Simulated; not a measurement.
**Geometry relaxation, with input and output: CaPd₂As₂ (part 2 of 2)**

The same run, continued: CaPd₂As₂ (I4/mmm, 5 atoms in the cell); DFT PBEsol, scalar-relativistic, plane waves, PAW, no spin polarisation; cutoff 420 eV, 12×12×12 k-mesh, Gaussian smearing of 0.1 eV. The structure derives from a Materials Project entry.

Geometry of the input (Å; fractional positions):
```
-2.1549  2.1549  5.1134
2.1549  -2.1549  5.1134
2.1549  2.1549  -5.1134
Ca 0.0000  0.0000  0.0000
As 0.3797  0.3797  -0.0000
As 0.6203  0.6203  0.0000
Pd 0.7500  0.2500  0.5000
Pd 0.2500  0.7500  0.5000
```

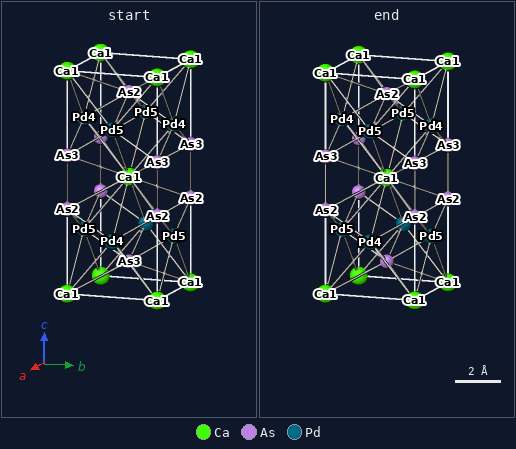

*Before (left) and after (right) the relaxation, at one scale (ball-and-stick view of the cell 2 times as large as that of the calculation, set on its symmetry axes, seen slightly off an axis).*

The energy falls by 4.5 meV per atom in 3 geometry steps. The largest force component goes from 0.26 to 0.0033 eV/Å. Pressure: −2.65 GPa at the start and −0.01 GPa at the end. The largest moves relative to the cell, 0.009 Å, are those of As2 and As3. Pd and Ca stay in place. The volume changes by −2.4 %, with a = b 4.310 → 4.278 Å (−0.7 %), c 10.227 → 10.126 Å (−1.0 %). Distances before and after: Ca1–Pd4 3.344 → 3.314 Å, As2–Pd4 2.531 → 2.506 Å, Ca1–As2 3.286 → 3.264 Å, As2–As3 2.460 → 2.453 Å. The space group stays I4/mmm (No. 139). A last SCF at the same geometry on a re-selected plane-wave basis shifts the energy by +0.1 meV per atom. (Atoms are counted from 1 in the order of the input.)

```
basis re-selected at this cell: Δ(F+E_penalty+E_count) = +4.109e-4 eV, ΔP = +0.003 GPa vs the last step (what re-selecting the basis moved, of the pressure what is left beyond the Pulay correction that the steps carried, after the strain that the cell walked since its last selection, with what the two solves' SCF thresholds leave and, on support functions, any second-order correction that the steps lacked; it is no measure of the basis error at this ecutwfc). This SCF's stress stands 2.96e-2 GPa from its target on what of the cell is left free (relax.cell.stress_tol is 5.00e-2 GPa) and its largest allowed force component is 3.31e-3 eV/Å (relax.f_tol is 5.00e-3 eV/Å): within both
SCF converged after 6 iterations
Free energy (F): -25236.909277 eV
Harris-Foulkes:  -25236.909277 eV  (|F-HF|=0.00e0)
Internal energy: -25236.901153 eV  (E = F + TS)
E sigma→0 (E₀):  -25236.905215 eV
Entropy (-TS):   -0.008124 eV (-1.625 meV/atom)
Fermi energy:    14.099667 eV
--- Per-component energies (eV) ---
  E_band       = -951.820011
  E_kinetic    = 1517.443103
  E_local      = -8906.068045  (includes V_loc(G=0)·N_el)
  E_nonlocal   = -830.325218
  E_hartree    = 4145.206944
  E_xc         = -631.037191
  E_vxc        = -754.613412  (∫ρ·V_xc dr)
  E_paw        = -11796.694019  (= ΣΔE_a)
  E_vpaw       = -268.670897  (= ΣTr[D̂ρ^β])
  E_aug_tail   = 0.000445  (compensation charges beyond the density's cutoff)
  E_ewald      = -8738.083871
  E_core_change = 2.656700  (= ΣΔE_core)
  E_smearing   = -0.008124  (= −TS)
  E_closure    = -0.000000  (closes the sum)
  Σ components = -25236.909277   (vs F -25236.909277, Δ=0.00e0)
--- Forces (eV/Å), atoms counted from 1 ---
  atom   1  Ca     0.00000000     0.00000000     0.00000000
  atom   2  As     0.00000000     0.00000000    -0.00331488
  atom   3  As    -0.00000000     0.00000000     0.00331488
  atom   4  Pd     0.00000000     0.00000000     0.00000000
  atom   5  Pd    -0.00000000     0.00000000    -0.00000000
  max |Σ_I F_I| component: 8.85e-17 eV/Å
--- Stress (GPa, compression-positive) ---
        0.000475      -0.000000       0.000000
       -0.000000       0.000475      -0.000000
        0.000000      -0.000000      -0.029561
  P = ⅓ Tr σ = -0.0095 GPa (-0.095 kbar)
--- Band table (eV; the first three rows and the last of 163) ---
  k-point 0: bands = ["-70.5817", "-70.5715", "-36.3945", "-36.3945", "-36.3749", "-36.3596", "-36.3207", "-36.3207", "-26.8166", "-22.1095", "-22.0509", "-22.0509", "-22.0111", "-22.0111", "-21.9922", "-21.9761", "-21.9736", "-21.9707", "-21.9656", "-7.9273", "-7.9273", "-7.9112", "0.7395", "3.4995", "7.3411", "8.8173", "8.8173", "9.5529", "10.0467", "10.5466", "10.5466", "11.4035", "11.4244", "11.7896", "12.6648", "12.6648", "12.7336", "14.5627", "14.5627", "14.8070", "15.7077", "17.4926", "17.9306", "18.1446", "18.4213", "19.0572"]
  k-point 1: bands = ["-70.5813", "-70.5719", "-36.3951", "-36.3892", "-36.3743", "-36.3600", "-36.3263", "-36.3202", "-26.8164", "-22.1095", "-22.0510", "-22.0509", "-22.0113", "-22.0112", "-21.9922", "-21.9761", "-21.9735", "-21.9707", "-21.9656", "-7.9307", "-7.9294", "-7.9107", "0.7992", "3.5054", "7.4253", "8.6928", "8.8660", "9.6350", "9.9508", "10.4582", "10.7369", "11.3624", "11.3924", "11.6978", "12.0678", "12.5645", "13.1322", "13.9399", "14.2665", "15.5909", "16.0458", "17.7042", "17.8184", "18.0711", "18.7388", "19.1466"]
  k-point 2: bands = ["-70.5804", "-70.5728", "-36.3968", "-36.3744", "-36.3729", "-36.3614", "-36.3415", "-36.3190", "-26.8158", "-22.1095", "-22.0514", "-22.0511", "-22.0117", "-22.0114", "-21.9922", "-21.9761", "-21.9732", "-21.9706", "-21.9657", "-7.9392", "-7.9353", "-7.9093", "0.9584", "3.5224", "7.6277", "8.4756", "9.0011", "9.8309", "9.8432", "10.1007", "11.1127", "11.2653", "11.2709", "11.4761", "11.5418", "12.2824", "13.3209", "13.3526", "13.8751", "16.5129", "16.5965", "17.5081", "17.9212", "18.7403", "18.8045", "18.9664"]
  k-point 162: bands = ["-70.5817", "-70.5715", "-36.3945", "-36.3945", "-36.3750", "-36.3595", "-36.3207", "-36.3207", "-26.8163", "-22.1094", "-22.0507", "-22.0507", "-22.0113", "-22.0113", "-21.9923", "-21.9779", "-21.9718", "-21.9699", "-21.9664", "-7.9268", "-7.9268", "-7.9188", "1.3114", "2.4741", "7.7288", "9.1125", "9.1125", "9.5719", "9.8782", "9.9947", "9.9947", "10.9901", "11.7918", "12.3392", "12.3392", "12.7335", "13.7035", "14.7672", "15.4813", "15.9477", "16.6929", "16.6929", "17.3114", "17.7940", "18.1240", "18.1240"]
--- Relaxed structure (4 steps of the walk, 4 accepted, 1 SCFs on fresh bases) ---
  F+E_penalty+E_count = -25236.90927720 eV   max|allowed force component| = 3.315e-3 eV/Å   (the final SCF, on the basis selected at the relaxed cell)
  cell:  # Å, volume = 92.6556 Å³
    - [-2.138921154477259, 2.138921154477259, 5.063164916193783]
    - [2.138921154477259, -2.138921154477259, 5.063164916193783]
    - [2.138921154477259, 2.138921154477259, -5.063164916193783]
  atoms:
    - { symbol: Ca, position: [-5.088794716888017e-20, -5.088794716888032e-20, -1.7372196790902959e-34] }
    - { symbol: As, position: [0.37887737509883795, 0.37887737509883795, -1.200354480448638e-34] }
    - { symbol: As, position: [0.6211226249011622, 0.6211226249011622, -2.393930153901532e-34] }
    - { symbol: Pd, position: [0.7500000000000002, 0.25, 0.5000000000000001] }
    - { symbol: Pd, position: [0.25, 0.7500000000000002, 0.5000000000000001] }
```

### Trajectory as extended XYZ (Å, eV, eV/Å), 5 frames, from step=1 to step=5
```
5
Lattice="-2.1549 2.1549 5.1134 2.1549 -2.1549 5.1134 2.1549 2.1549 -5.1134" Properties=species:S:1:pos:R:3:forces:R:3 step=1 energy=-25236.88719 pressure_GPa=-2.65
Ca    0.0000    0.0000    0.0000    0.0000   0.0000   0.0000
As    0.0000    0.0000    3.8836    0.0000   0.0000  -0.2608
As    0.0000    0.0000    6.3432    0.0000   0.0000   0.2608
Pd    0.0000    2.1549    2.5567    0.0000   0.0000   0.0000
Pd    2.1549    0.0000    2.5567    0.0000   0.0000   0.0000
5
Lattice="-2.1320 2.1320 5.0681 2.1320 -2.1320 5.0681 2.1320 2.1320 -5.0681" Properties=species:S:1:pos:R:3:forces:R:3 step=2 energy=-25236.90867 pressure_GPa=0.56
Ca    0.0000    0.0000    0.0000    0.0000   0.0000   0.0000
As    0.0000    0.0000    3.8419    0.0000   0.0000   0.0404
As    0.0000    0.0000    6.2942    0.0000   0.0000  -0.0404
Pd    0.0000    2.1320    2.5340    0.0000   0.0000   0.0000
Pd    2.1320    0.0000    2.5340    0.0000   0.0000   0.0000
5
Lattice="-2.1380 2.1380 5.0674 2.1380 -2.1380 5.0674 2.1380 2.1380 -5.0674" Properties=species:S:1:pos:R:3:forces:R:3 step=3 energy=-25236.90965 pressure_GPa=-0.03
Ca    0.0000    0.0000    0.0000    0.0000   0.0000   0.0000
As    0.0000    0.0000    3.8408    0.0000   0.0000  -0.0086
As    0.0000    0.0000    6.2940    0.0000   0.0000   0.0086
Pd    0.0000    2.1380    2.5337    0.0000   0.0000   0.0000
Pd    2.1380    0.0000    2.5337    0.0000   0.0000   0.0000
5
Lattice="-2.1389 2.1389 5.0632 2.1389 -2.1389 5.0632 2.1389 2.1389 -5.0632" Properties=species:S:1:pos:R:3:forces:R:3 step=4 energy=-25236.90969 pressure_GPa=-0.01
Ca    0.0000    0.0000    0.0000    0.0000   0.0000   0.0000
As    0.0000    0.0000    3.8366    0.0000   0.0000  -0.0034
As    0.0000    0.0000    6.2897    0.0000   0.0000   0.0034
Pd    0.0000    2.1389    2.5316    0.0000   0.0000   0.0000
Pd    2.1389    0.0000    2.5316    0.0000   0.0000   0.0000
5
Lattice="-2.1389 2.1389 5.0632 2.1389 -2.1389 5.0632 2.1389 2.1389 -5.0632" Properties=species:S:1:pos:R:3:forces:R:3 step=5 energy=-25236.90928 pressure_GPa=-0.01
Ca    0.0000    0.0000    0.0000    0.0000   0.0000   0.0000
As    0.0000    0.0000    3.8366    0.0000   0.0000  -0.0033
As    0.0000    0.0000    6.2897    0.0000   0.0000   0.0033
Pd    0.0000    2.1389    2.5316    0.0000   0.0000   0.0000
Pd    2.1389    0.0000    2.5316    0.0000   0.0000   0.0000
```

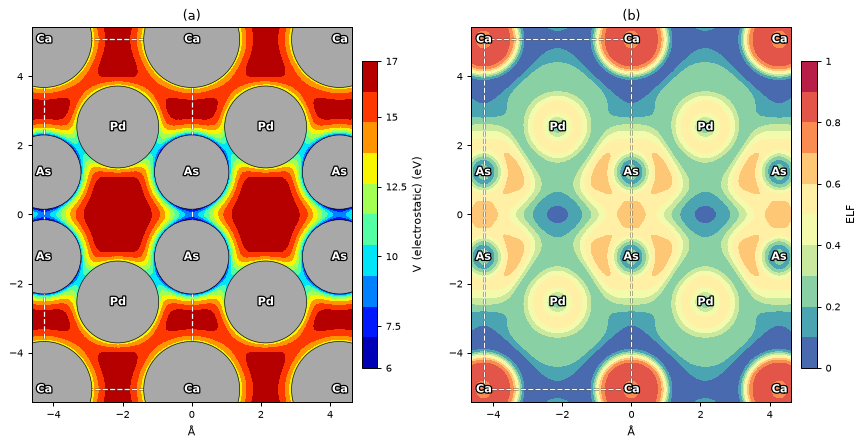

*(a) electrostatic potential (local pseudopotential plus Hartree) felt by an electron; (b) electron localisation function on the (010) plane of the conventional cell. Grey discs, where drawn, cover atomic cores.*

Atoms in the plane: Ca, As and Pd. As–As (2.45 Å): the ELF peaks at about 0.65 between the atoms. As–Pd (2.51 Å): the ELF peaks at about 0.60 in the valence shell of As, 0.8 Å from its nucleus, and drops to about 0.25 between the two atoms. Ca–Pd (3.31 Å): the ELF is about 0.20 at the midpoint (no shared electron pair). The strong features right at Ca and Pd lie inside the PAW spheres (semicore, d or f shells) and say nothing about bonding. Outside the cores the potential energy rises away from the atoms and is highest about 1.9 Å from the nearest atoms; outside the discs it spans about 11 eV, and its zero is arbitrary. Core electrons are frozen (PAW), so the fields are smoothed inside the atomic spheres.

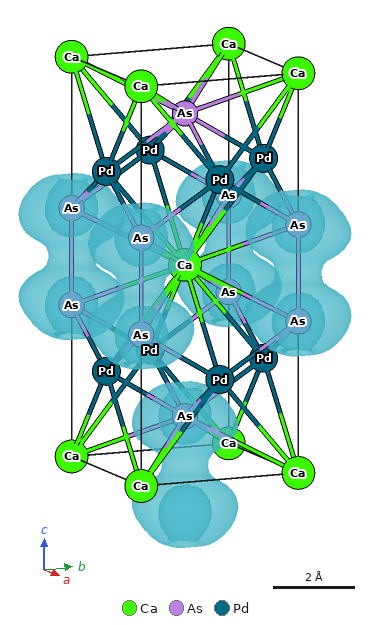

*Isosurface of the electron localisation function at 0.55 (cyan), seen slightly off an axis. Core shells and regions of very low density are left out. Sticks mark near contacts. The outline is the cell set on symmetry axes.*

The ELF exceeds this value in two regions between bonded As–As atoms (shared pairs), counted in one cell of 10 atoms. Along the contacts the grid gives the following. As–As (2.45 Å): the ELF peaks at about 0.65 between the atoms. As–Pd (2.51 Å): the ELF peaks at about 0.60 in the valence shell of As, 0.8 Å from its nucleus, and drops to about 0.25 between the two atoms.

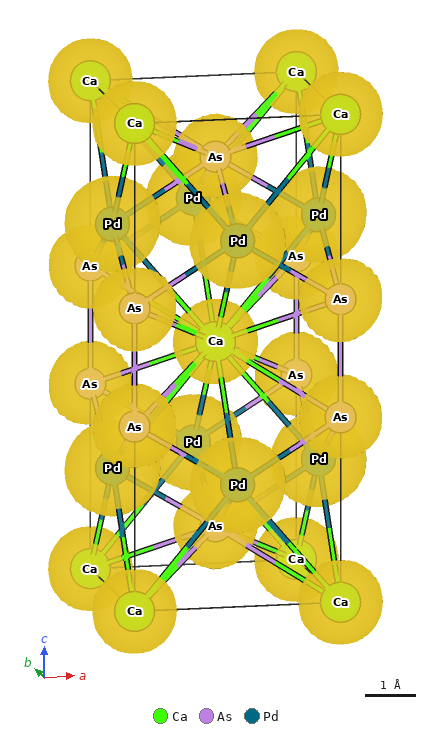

*Isosurface of the valence charge density (pseudo) at 0.8 e/Å³ (yellow), seen slightly off an axis. Sticks mark near contacts. The outline is the cell set on symmetry axes.*

At this value the density breaks into separate islands; it holds about 75 % of the electrons treated as valence (semicore included). It is pinched off along the As–As (2.45 Å), As–Pd (2.51 Å), Ca–As (3.26 Å) and Ca–Pd (3.31 Å) contacts. On the grid the lowest density along these lines, outside the cores, is 0.52 e/Å³ (As–As, 2.45 Å), 0.46 e/Å³ (As–Pd, 2.51 Å), 0.1 e/Å³ (Ca–As, 3.26 Å) and 0.09 e/Å³ (Ca–Pd, 3.31 Å).

Time and hardware: a run of the PBEsol cell relaxation behind this (5 atoms in its input) took 2.2 min of wall time on 2 threads of Arm Neoverse V1, with a peak memory of 0.77 GiB. The command was `dft run input.yaml --threads 2 --pin off --max-ram 5120MiB --backend cpu --events-out ev --progress --plain --runs-dir out`. The host was shared, so the time is rough. The program was a development build.
